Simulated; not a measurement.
A series of calculations on BW2

Part 1: Relaxation

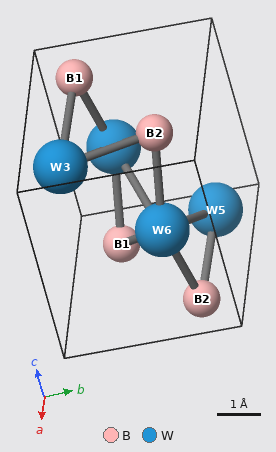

A crystal of BW$_{2}$ (set up in I4/mcm), before the relaxation. A ball-and-stick model of the cell of the calculation, seen from a free direction.

Theory: DFT PBEsol, scalar-relativistic, plane waves, PAW.

Input
```yaml
crystal:
  lattice:
    - [-2.784, 2.784, 2.372]
    - [2.784, -2.784, 2.372]
    - [2.784, 2.784, -2.372]
  atoms:
    - { symbol: B, position: [0.25, 0.25, 0.0] }
    - { symbol: B, position: [0.75, 0.75, 0.0] }
    - { symbol: W, position: [0.6692, 0.1692, 0.8384] }
    - { symbol: W, position: [0.1692, 0.3308, 0.5] }
    - { symbol: W, position: [0.3308, 0.8308, 0.1616] }
    - { symbol: W, position: [0.8308, 0.6692, 0.5] }
basis:
  ecutwfc: 420
kpoints:
  mp_grid: { grid: [10, 10, 10] }
hamiltonian:
  xc: pbesol
scf:
  occupations: { method: gaussian, width: 0.1 }
output:
  forces: true
  stress: true
  eigenvalues: true
relax:
  adjacent_minimum: "off"
  f_tol: 0.005
  max_steps: 80
  cell: { stress_tol: 0.05 }
```

Command:
```bash
dft run input.yaml --threads 1 --pin off --max-ram 2560MiB --backend cpu --events-out ev --progress --plain --runs-dir out
```

### Where does the relaxation end?

The energy falls by 2.0 meV per atom in 3 accepted moves (5 points after the start). The largest force component goes from 0.1 to 0.0003 eV/Å. The pressure goes from −3.47 to 0.00 GPa. The line search rejected the trial step at point 1 of the run, counted from 0. At 1 point the geometry stayed and the basis and grid were re-selected for the new cell (energy shift of 0.1 meV per atom at most each time). The largest moves relative to the cell, 0.006 Å, are those of W3, W4, W5 and W6. W6 goes along [−1 1 0]. B stays in place. The drawn cell changes as follows: a = b = c 4.596 → 4.579 Å (−0.4 %), α 105.4° → 105.6°, β 105.4° → 105.6°, γ 117.9° → 117.5°; the volume changes by −1.0 %. Some distances before and after: W3–W4 2.926 → 2.907 Å, B1–W3 2.385 → 2.374 Å, W3–W5 2.692 → 2.686 Å. The space group stays I4/mcm (No. 140). The run took 99 s on 1 thread of Arm Neoverse V2 (shared host), peak memory 0.49 GiB.

History of the run:

```json
{"step": "0", "E − E(0), meV/atom": "0.00", "largest force component, eV/Å": "0.0998", "pressure, GPa": "-3.47", "volume, Å³/atom": "12.256", "note": ""}
{"step": "1", "E − E(0), meV/atom": "0.28", "largest force component, eV/Å": "0.0732", "pressure, GPa": "4.60", "volume, Å³/atom": "11.981", "note": "rejected"}
{"step": "2", "E − E(0), meV/atom": "-2.01", "largest force component, eV/Å": "0.0194", "pressure, GPa": "-0.36", "volume, Å³/atom": "12.147", "note": ""}
{"step": "3", "E − E(0), meV/atom": "-2.03", "largest force component, eV/Å": "0.0182", "pressure, GPa": "0.26", "volume, Å³/atom": "12.125", "note": ""}
{"step": "4", "E − E(0), meV/atom": "-2.04", "largest force component, eV/Å": "0.0003", "pressure, GPa": "0.00", "volume, Å³/atom": "12.134", "note": ""}
{"step": "5", "E − E(0), meV/atom": "-1.96", "largest force component, eV/Å": "0.0003", "pressure, GPa": "0.00", "volume, Å³/atom": "12.134", "note": "same geometry, new basis"}
```

Part 2: Relaxation

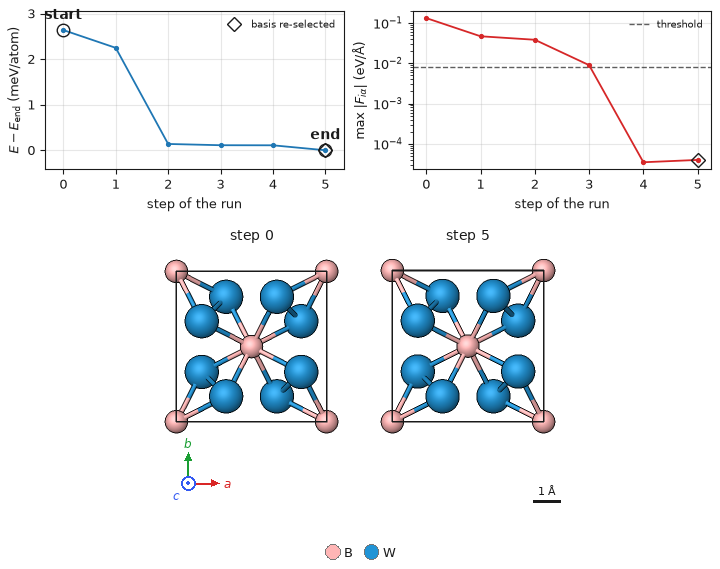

First and last geometry of a relaxation of a crystal of BW$_{2}$ (set up in I4/mcm), with the history of the run. A ball-and-stick model of the cell of the calculation, seen along the c axis.

Case: uniaxial strain along c of -6.0 %; a, b and atoms relaxed.

The calculation used an electronic-structure code, DFT PBEsol, scalar-relativistic, plane waves, PAW.

Input file:
```yaml
crystal:
  lattice:
    - [5.6192887187, 0.0, 0.0]
    - [0.0, 5.6192887187, 0.0]
    - [0.0, 0.0, 4.4656546632]
  atoms:
    - { symbol: B, position: [0.0, 0.0, 0.25] }
    - { symbol: B, position: [0.0, 0.0, 0.75] }
    - { symbol: B, position: [0.5, 0.5, 0.75] }
    - { symbol: B, position: [0.5, 0.5, 0.25] }
    - { symbol: W, position: [0.1688910361, 0.6688910361, 0.0] }
    - { symbol: W, position: [0.3311089639, 0.1688910361, 0.0] }
    - { symbol: W, position: [0.3311089639, 0.8311089639, 0.5] }
    - { symbol: W, position: [0.1688910361, 0.3311089639, 0.5] }
    - { symbol: W, position: [0.6688910361, 0.1688910361, 0.5] }
    - { symbol: W, position: [0.8311089639, 0.6688910361, 0.5] }
    - { symbol: W, position: [0.8311089639, 0.3311089639, 0.0] }
    - { symbol: W, position: [0.6688910361, 0.8311089639, 0.0] }
basis:
  ecutwfc: 420
kpoints:
  mp_grid: { grid: [6, 6, 8] }
hamiltonian:
  xc: pbesol
scf:
  occupations: { method: gaussian, width: 0.1 }
output:
  forces: true
  stress: true
  eigenvalues: true
  write_density: true
  write_potential: true
  elf: true
  volumetric_format: npy
relax:
  adjacent_minimum: "off"
  f_tol: 0.008
  max_steps: 40
  cell: { stress_tol: 0.015, fix: [c, angles] }
```

Launched with:
```bash
dft run input.yaml --threads 1 --pin off --max-ram 2560MiB --backend cpu --events-out ev --progress --plain --runs-dir out
```

Did the run converge, and what did it change?

Answer. It converged. After 4 accepted moves (5 points after the start) the energy has fallen by 2.6 meV per atom. The largest force component goes from 0.13 to under 0.0001 eV/Å. The pressure goes from 13.30 to 8.47 GPa. The SCF was repeated once at an unchanged geometry on a basis and grid sized afresh for the cell, which shifted the energy by 0.1 meV per atom at most. The largest moves relative to the cell, 0.006 Å, are those of 8 atoms (W5, W6, W7, W8 and others). W10 goes along [1 −1 0]. B stays in place. The drawn cell changes as follows: a = b 5.619 → 5.654 Å (+0.6 %), c unchanged at 4.466 Å; the volume changes by +1.3 %. Near-neighbour distances that change, for instance: W11–W12 2.954 → 2.975 Å, B1–W10 2.368 → 2.382 Å, W10–W12 2.578 → 2.588 Å, W5–W11 2.684 → 2.689 Å. The space group stays I4/mcm (No. 140). The run took 3.5 min on 1 thread of Arm Neoverse V2, on a shared host, peak memory 0.65 GiB.

Part 3: Series

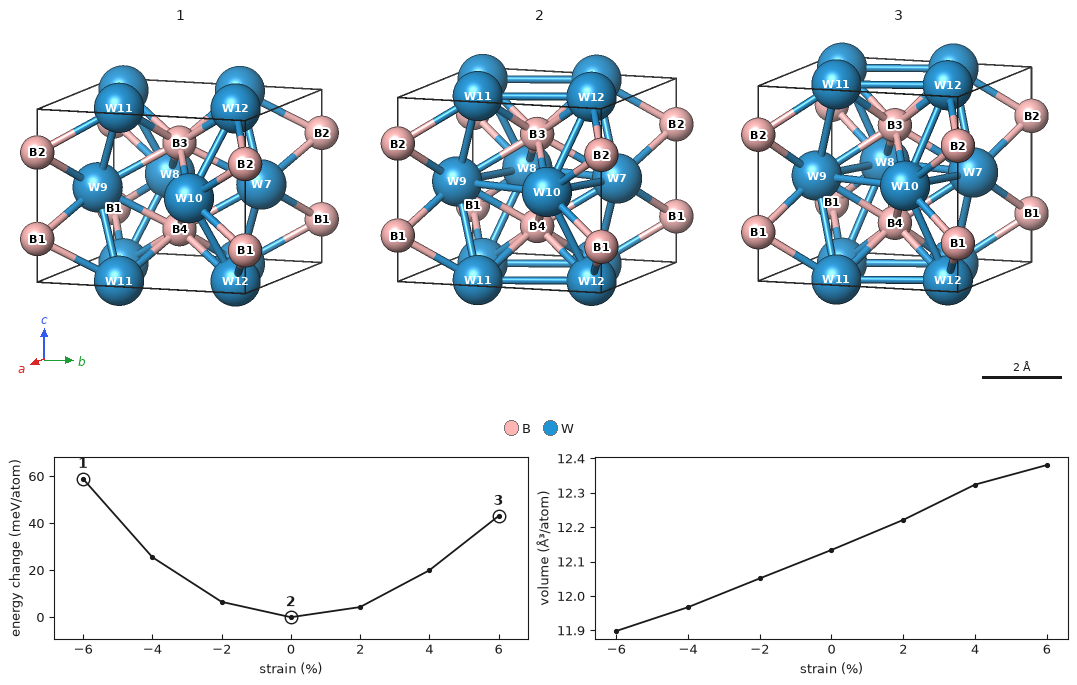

Members of a series of calculations on solid BW2 (set up in I4/mcm), marked on the first curve. The picture is a ball-and-stick view of the cell of the calculation, seen slightly off an axis.

Theory: DFT PBEsol, scalar-relativistic, plane waves, PAW. Set-up: plane-wave cutoff 420 eV; k-point mesh 6 × 6 × 8; occupations gaussian; smearing width 0.1 eV; no spin polarisation.

> Describe the series.

Uniaxial strain along c; a, b and atoms relaxed. 1 (strain −6.0 %): energy change 58.9 meV/atom, volume 11.90 Å³ per atom. 2 (strain 0.0 %): energy change 0.0 meV/atom, volume 12.13 Å³ per atom. 3 (strain 6.0 %): energy change 43.1 meV/atom, volume 12.38 Å³ per atom. The rest compares 1 with 3. The drawn cell changes as follows: a = b 5.654 → 5.432 Å (−3.9 %), c 4.466 → 5.036 Å (+12.8 %); the volume changes by +4.1 %. Among the bonded contacts that change: W–W 2.588 → 2.789 Å, W–W 2.975 → 2.845 Å, W–W 2.689 → 2.641 Å.
